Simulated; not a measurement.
**GeS: geometry relaxation (part 1 of 2)**

GeS (Pnma, 8 atoms in the cell), computed with DFT, PBE, plane-wave PAW, default files, scalar-relativistic, no spin polarisation.

The structure derives from an entry of the Crystallography Open Database. It belongs to a series of runs on one base structure; here: ions relaxed at fixed cell. Figures and captions count atoms from 1; the log counts them from 0 in places.

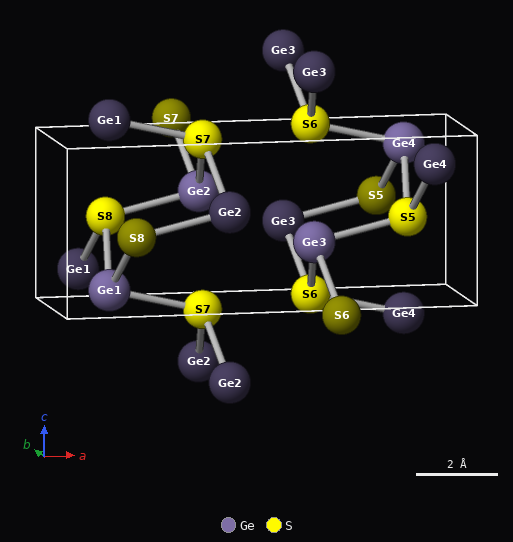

Fig. 1: The structure as given in the input (ball-and-stick view of the cell of the calculation, seen slightly off an axis; neighbours outside the cell are drawn fainter; atoms are numbered from 1 in the order of the input).

## Results in brief

```tsv
quantity	value
outcome	converged
space group (tolerance 0.01 Å)	Pnma (62)
electrons treated	80
free energy	−20790.2694 eV
Fermi energy	8.083 eV
gap on the k-point mesh	1.16 eV
pressure	1.82 GPa
final volume	164.28 Å³
field gradient V_zz (10²¹ V/m²)	Ge −7.45, Ge −7.45, Ge −7.45, Ge −7.45, S −5.20, S −5.20, S −5.20, S −5.20
largest force (length of the vector) at the end	0.012 eV/Å
final cell	a = 10.481 Å, b = 3.646 Å, c = 4.299 Å, α = 90.00°, β = 90.00°, γ = 90.00°
hardware	1 thread of Arm Neoverse V2, 24 GiB of memory available, shared host
wall time	75 s
peak memory	0.62 GiB
```

The program warns: the SCF threshold is looser than advised for the printed stress.

## The input
```yaml
crystal:
  lattice:
    - [10.481, 0.0, 0.0]
    - [0.0, 3.646, 0.0]
    - [0.0, 0.0, 4.299]
  atoms:
    - { symbol: Ge, position: [0.1221, 0.25, 0.1277] }
    - { symbol: Ge, position: [0.3779, 0.75, 0.6277] }
    - { symbol: Ge, position: [0.6221, 0.25, 0.3723] }
    - { symbol: Ge, position: [0.8779, 0.75, 0.8723] }
    - { symbol: S, position: [0.8495, 0.25, 0.5023] }
    - { symbol: S, position: [0.6505, 0.75, 0.0023] }
    - { symbol: S, position: [0.3495, 0.25, 0.9977] }
    - { symbol: S, position: [0.1505, 0.75, 0.4977] }
kpoints:
  mp_grid: { grid: [3, 9, 8] }
scf:
  occupations: { method: fermi_dirac, width: 0.01 }
hamiltonian:
  xc: pbe
  pseudopotentials: { kind: paw }
output:
  forces: true
  stress: true
  populations: true
  efg:
    quadrupole_moments_barn: { Ge: -0.196, S: -0.0694 }
    contact_densities: true
  write_density: true
  write_potential: true
  elf: true
  volumetric_format: npy
relax:
  f_tol: 0.02
  max_steps: 60
```

Launched with:
```bash
dft run input.yaml --threads 1 --pin off --max-ram 3072MiB --backend cpu --events-out ev --progress --plain --runs-dir out
```

## Log
```
Warning: output.stress: scf.convergence.dr2_threshold = 1e-7 eV (the SCF's general default) is looser than the 8e-10 eV advised for a printed stress (1e-10 eV for each atom of the cell: 8). What an SCF threshold leaves in a stress goes as its square root, and in the free energy as the threshold itself, and one threshold admits the most on a small cell: of the crystals measured, under no hybrid functional and no lock of the moments, on runs that ended without the residual-converged pass, on stresses that held no estimate of that error, the worst erred by over 100 MPa in a component at 1e-7 eV an atom and by under 5 at 1e-10. Every solve of this run answers to scf.convergence.dr2_threshold, and the tensor of one is reported: a single SCF on the reported geometry and on this run's grids (its basis.xc_grid and basis.ecutrho_ratio typed), with scf.convergence.dr2_threshold at 8e-10 eV or tighter, prints it and tightens no other solve. Else set scf.convergence.dr2_threshold to 8e-10 eV or tighter. The threshold is an SCF's pass mark: one that does not reach it within its budget of iterations ends unconverged, or closes short of it on a stop that the run arms, and scf.convergence.dr2_threshold's page says what that costs each kind of run
Engine: dft, aarch64-unknown-linux-gnu
Pseudopotentials: kind: paw
Pseudopotential: Ge, paw, valence charge 14, recommended cutoff 420 eV (normal), Ge.paw
Pseudopotential: S, paw, valence charge 6, recommended cutoff 420 eV (normal), S.paw
Functional definition: PBE
  parameter kappa = 0.804
  parameter beta = 0.06672455060314922
  exchange = pbe_x(kappa = kappa, mu = beta*pi^2/3)
  correlation = pbe_c(beta = beta)
Crystal: 8 atoms, lattice volume = 164.281 Å³
Basis set: ecut = 420 eV, 3225 PW (Γ), exchange–correlation on 144×50×60 points (8 copies of the dense FFT grid, shifted against one another)
Bands: 48, of which v1, the nominal top of the filled ones, is band 40 counted from 1 (39 counted from 0)
Symmetry: 8 space group operations
Space group: Pnma (ITA 62), of the structure as read, at distance tolerance 5.5e-5 Å
k-points: 50 of 216
Non-local potential: Ge, projectors of the file, l = 0: 2, l = 1: 2, l = 2: 3, l = 3: 1
Non-local potential: S, projectors of the file, l = 0: 2, l = 1: 2, l = 2: 2
PAW form: soft (Blöchl's): semilocal exchange-correlation on the pseudo side does not see the compensation charge
PAW one-centre angular grid: Ge, 590 points (default); XC on 64 Gauss nodes
PAW one-centre angular grid: S, 110 points (default); XC on 64 Gauss nodes
Initial density: superposition of atomic densities (neutral atoms: chi_scale 0, normalization atom), corrected by the library's trained network
Initial wavefunctions: pseudopotential atomic-orbital guess
Functional: x = pbe(κ = 0.804, μ = 0.2195149727645171), c = pbe(β = 0.06672455060314922)
SCF iter   1: F=—  HF=-20790.265265 eV  |F-HF|=—  |Δ(HF+E_count)|=         —  Δρ=1.92e-3  dr2=1.02e-2  ethr=1.77e-3  ⟨swp⟩=6.4  Hψ=9203  notcnv=0
preconditioner: auto → Resta (q_TF=auto, 2.420 Å⁻¹)  ε∞=3.0  [insulator: Δε(μ)=1.106 eV  Ē_g=18.218 eV  σ=0.010 eV  W_gap=1.00  n_scr=44 (ndim 8)  ℏωp=25.9 eV  f_vac=0.000  D(μ)=0.00/eV (n_scr^D=0)  ε∞_Penn≈3.0]
SCF iter   2: F=—  HF=-20790.261496 eV  |F-HF|=—  |Δ(HF+E_count)|=   3.77e-3  Δρ=8.01e-4  dr2=1.01e-3  ethr=1.28e-5  ⟨swp⟩=2.5  Hψ=3791  notcnv=0  defer=143
SCF iter   3: F=—  HF=-20790.262101 eV  |F-HF|=—  |Δ(HF+E_count)|=   6.05e-4  Δρ=2.91e-4  dr2=9.97e-5  ethr=1.26e-6  ⟨swp⟩=2.4  Hψ=3746  notcnv=0  defer=143
iter 4 did not close the SCF: its close was put off for the readings that it lacked (scf_convergence_deferred on its scf_iter line)
SCF iter   4: F=-20790.262189 eV  HF=-20790.262190 eV  |F-HF|=1.44e-6  |Δ(HF+E_count)|=   8.96e-5  Δρ=8.60e-5  dr2=8.85e-6  ethr=1.25e-7  ⟨swp⟩=2.0  Hψ=4257  notcnv=0  defer=143
iter 5 did not close the SCF: its close was put off for the readings that it lacked (scf_convergence_deferred on its scf_iter line)
SCF iter   5: F=-20790.262193 eV  HF=-20790.262193 eV  |F-HF|=4.35e-7  |Δ(HF+E_count)|=   2.60e-6  Δρ=2.36e-5  dr2=7.67e-7  ethr=1.11e-8  ⟨swp⟩=2.0  Hψ=4257  notcnv=0  defer=143
SCF iter   6: F=-20790.262194 eV  HF=-20790.262194 eV  |F-HF|=9.23e-8  |Δ(HF+E_count)|=   5.61e-7  Δρ=7.32e-6  dr2=6.21e-8  ethr=9.59e-10  ⟨swp⟩=6.0  Hψ=15337  notcnv=0
SCF 1 converged in 6 iterations: F = -20790.262194 eV  dr2 = 6.21e-8
  greatest PAW one-centre occupation: 0.998 electrons in one spin orbital (limit 2), on the Ge atom at site 3 (counted from 0), in its partial waves of l = 2
relax step   1: F+E_penalty+E_count = -20790.26219369 eV  Δ(F+E_penalty+E_count) = +0.000e0 eV  max|allowed force component| = 1.162e-1 eV/Å  Δτ_max = 0.0000 Å  (6 SCF iters, dr2 threshold 1.00e-5 eV, accepted)
Initial density: handed on by an earlier stage of this run
Initial wavefunctions: those handed on with the density
iter 1 solved again at ethr=1.66e-6 eV; its pass at ethr=3.10e-3 eV (dr2=1.33e-3 eV) is discarded
SCF iter   1: F=—  HF=-20790.269338 eV  |F-HF|=—  |Δ(HF+E_count)|=         —  Δρ=8.61e-4  dr2=1.35e-3  ethr=1.66e-6  ⟨swp⟩=2.0  Hψ=7301  notcnv=0  defer=140
preconditioner: auto → Resta (q_TF=auto, 2.420 Å⁻¹)  ε∞=3.0  [insulator: Δε(μ)=1.120 eV  Ē_g=18.188 eV  σ=0.010 eV  W_gap=1.00  n_scr=44 (ndim 8)  ℏωp=25.9 eV  f_vac=0.000  D(μ)=0.00/eV (n_scr^D=0)  ε∞_Penn≈3.0]
SCF iter   2: F=—  HF=-20790.269067 eV  |F-HF|=—  |Δ(HF+E_count)|=   2.71e-4  Δρ=4.56e-4  dr2=2.82e-4  ethr=1.66e-6  ⟨swp⟩=2.0  Hψ=2782  notcnv=0  defer=140
SCF iter   3: F=—  HF=-20790.269267 eV  |F-HF|=—  |Δ(HF+E_count)|=   2.00e-4  Δρ=1.10e-4  dr2=2.28e-5  ethr=3.53e-7  ⟨swp⟩=2.8  Hψ=3750  notcnv=0  defer=140
SCF iter   4: F=—  HF=-20790.269263 eV  |F-HF|=—  |Δ(HF+E_count)|=   3.96e-6  Δρ=2.82e-5  dr2=9.07e-7  ethr=2.85e-8  ⟨swp⟩=2.0  Hψ=4260  notcnv=0  defer=140
SCF iter   5: F=-20790.269264 eV  HF=-20790.269264 eV  |F-HF|=7.96e-8  |Δ(HF+E_count)|=   3.90e-7  Δρ=1.02e-5  dr2=1.26e-7  ethr=1.06e-9  ⟨swp⟩=7.7  Hψ=13727  notcnv=0
SCF 2 converged in 5 iterations: F = -20790.269264 eV  dr2 = 1.26e-7
  Residual-converged pass: ⟨swp⟩=1.0  Hψ=2600  notcnv=0  max |occ|·‖R‖ = 7.1e-9 eV (tolerance 1.0e-8 eV)  dr2=1.26e-7  dr2_onsite=5.71e-8  max |Δocc| = 0.0e0
  greatest PAW one-centre occupation: 0.998 electrons in one spin orbital (limit 2), on the Ge atom at site 2 (counted from 0), in its partial waves of l = 2
relax step   2: F+E_penalty+E_count = -20790.26926367 eV  Δ(F+E_penalty+E_count) = -7.070e-3 eV  max|allowed force component| = 2.434e-2 eV/Å  Δτ_max = 0.0131 Å  (5 SCF iters, dr2 threshold 8.44e-7 eV, accepted)
SCF iter   1: F=—  HF=-20790.269237 eV  |F-HF|=—  |Δ(HF+E_count)|=         —  Δρ=1.26e-3  dr2=1.44e-3  ethr=4.77e-5  ⟨swp⟩=3.5  Hψ=4774  notcnv=0  defer=138
preconditioner: auto → Resta (q_TF=auto, 2.420 Å⁻¹)  ε∞=3.0  [insulator: Δε(μ)=1.159 eV  Ē_g=18.198 eV  σ=0.010 eV  W_gap=1.00  n_scr=44 (ndim 8)  ℏωp=25.9 eV  f_vac=0.000  D(μ)=0.00/eV (n_scr^D=0)  ε∞_Penn≈3.0]
SCF iter   2: F=—  HF=-20790.269189 eV  |F-HF|=—  |Δ(HF+E_count)|=   4.83e-5  Δρ=6.80e-4  dr2=3.98e-4  ethr=1.80e-6  ⟨swp⟩=1.6  Hψ=2875  notcnv=0  defer=138
SCF iter   3: F=—  HF=-20790.269211 eV  |F-HF|=—  |Δ(HF+E_count)|=   2.18e-5  Δρ=8.73e-5  dr2=1.36e-5  ethr=4.97e-7  ⟨swp⟩=2.0  Hψ=3323  notcnv=0  defer=138
SCF iter   4: F=—  HF=-20790.269377 eV  |F-HF|=—  |Δ(HF+E_count)|=   1.67e-4  Δρ=2.22e-5  dr2=7.70e-7  ethr=1.70e-8  ⟨swp⟩=2.0  Hψ=2977  notcnv=0  defer=138
SCF iter   5: F=-20790.269378 eV  HF=-20790.269378 eV  |F-HF|=2.44e-8  |Δ(HF+E_count)|=   2.55e-7  Δρ=5.72e-6  dr2=4.80e-8  ethr=1.25e-10  ⟨swp⟩=8.7  Hψ=14724  notcnv=0
SCF 3 converged in 5 iterations: F = -20790.269378 eV  dr2 = 4.80e-8
relax step   3: F+E_penalty+E_count = -20790.26937765 eV  Δ(F+E_penalty+E_count) = -1.140e-4 eV  max|allowed force component| = 8.857e-3 eV/Å  Δτ_max = 0.0217 Å  (5 SCF iters, accepted)
```

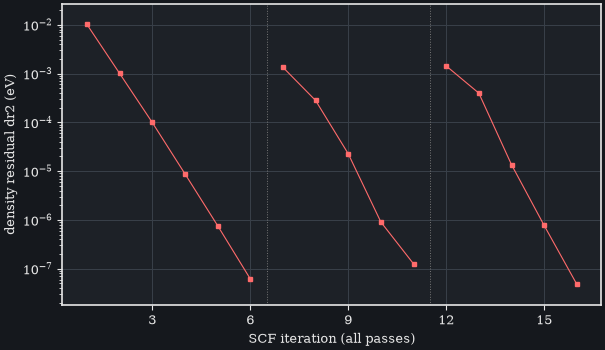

Fig. 2: Convergence of the self-consistent field: density residual dr2 against the SCF iteration. The dotted lines part the SCF passes of the relaxation: geometry steps, rejected trials and re-solves on a re-selected basis. The passes take 6, 5 and 5 iterations.

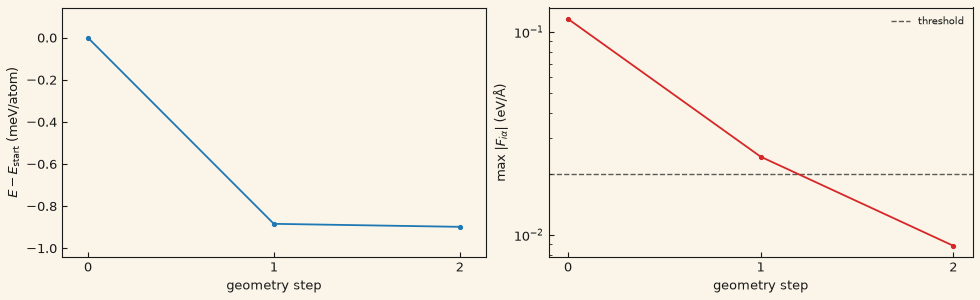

Fig. 3: Progress of the relaxation, step by step (the first geometry is step 0 here and step 1 in the log).

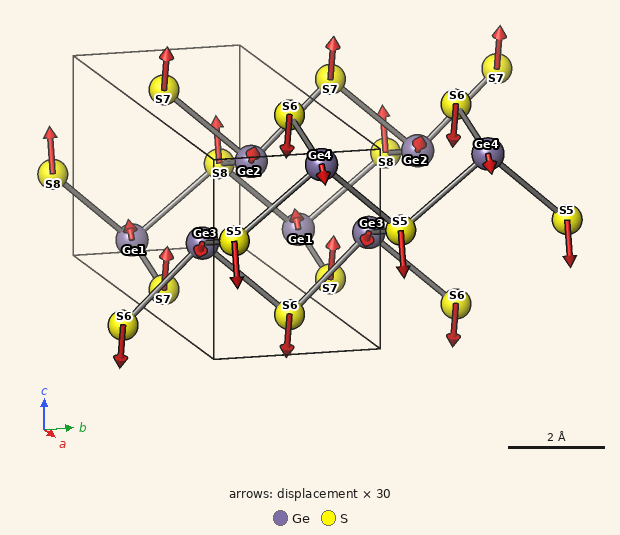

Fig. 4: The starting structure with the displacements as red arrows, magnified 30 times (ball-and-stick view of the cell of the calculation, repeated 1 × 2 × 1, with bonded neighbours outside it, seen slightly off an axis). The largest moves, 0.035 Å, are those of S5, S6, S7 and S8. Largest moves by element: S 0.035 Å, Ge 0.017 Å. The lattice vectors keep their values. Among the contacts that change: Ge1–S7 2.448 → 2.461 Å, Ge1–S8 2.438 → 2.451 Å. The space group stays Pnma (No. 62). Over 2 geometry steps the energy falls by 0.9 meV per atom. Largest force component: 0.12 eV/Å at the start, 0.0089 eV/Å at the end. (Atoms are counted from 1 in the order of the input.)

```
NSCF: frozen V_eff on 50 k-points
the band table was solved once a step of the walk had ended and its energy, with any forces and stress, was formed, with the checks that follow a solve (10482 applications of the Hamiltonian). They found nothing against the state; the energy, forces and stress were not computed again (output.eigenvalues in the input reference)
SCF converged after 5 iterations
Free energy (F): -20790.269378 eV
Harris-Foulkes:  -20790.269378 eV  (|F-HF|=2.44e-8)
Internal energy: -20790.269378 eV  (E = F + TS)
E sigma→0 (E₀):  -20790.269378 eV
Fermi energy:    8.082514 eV
--- Per-component energies (eV) ---
  E_band       = -598.962344
  E_kinetic    = 864.486863
  E_local      = -10234.486765  (includes V_loc(G=0)·N_el)
  E_nonlocal   = 1771.922320
  E_hartree    = 4420.457153
  E_xc         = -689.565913
  E_vxc        = -605.765769  (∫ρ·V_xc dr)
  E_paw        = -10461.533234  (= ΣΔE_a)
  E_vpaw       = -1236.042860  (= ΣTr[D̂ρ^β])
  E_aug_tail   = 0.001325  (compensation charges beyond the density's cutoff)
  E_ewald      = -6461.551127
  E_smearing   = -0.000000  (= −TS)
  E_closure    = -0.000000  (closes the sum)
  Σ components = -20790.269378   (vs F -20790.269378, Δ=0.00e0)
--- Forces (eV/Å), atoms counted from 1 ---
  atom   1  Ge    -0.00636609    -0.00000000    -0.00351978
  atom   2  Ge     0.00636609    -0.00000000    -0.00351978
  atom   3  Ge    -0.00636609     0.00000000     0.00351978
  atom   4  Ge     0.00636609     0.00000000     0.00351978
  atom   5  S      0.00792169    -0.00000000     0.00885711
  atom   6  S     -0.00792169    -0.00000000     0.00885711
  atom   7  S      0.00792169     0.00000000    -0.00885711
  atom   8  S     -0.00792169     0.00000000    -0.00885711
  max |Σ_I F_I| component: 5.20e-18 eV/Å
--- Stress (GPa, compression-positive) ---
        1.654315       0.000000      -0.000000
        0.000000       2.114281      -0.000000
       -0.000000      -0.000000       1.682129
  P = ⅓ Tr σ = 1.8169 GPa (18.169 kbar)
```
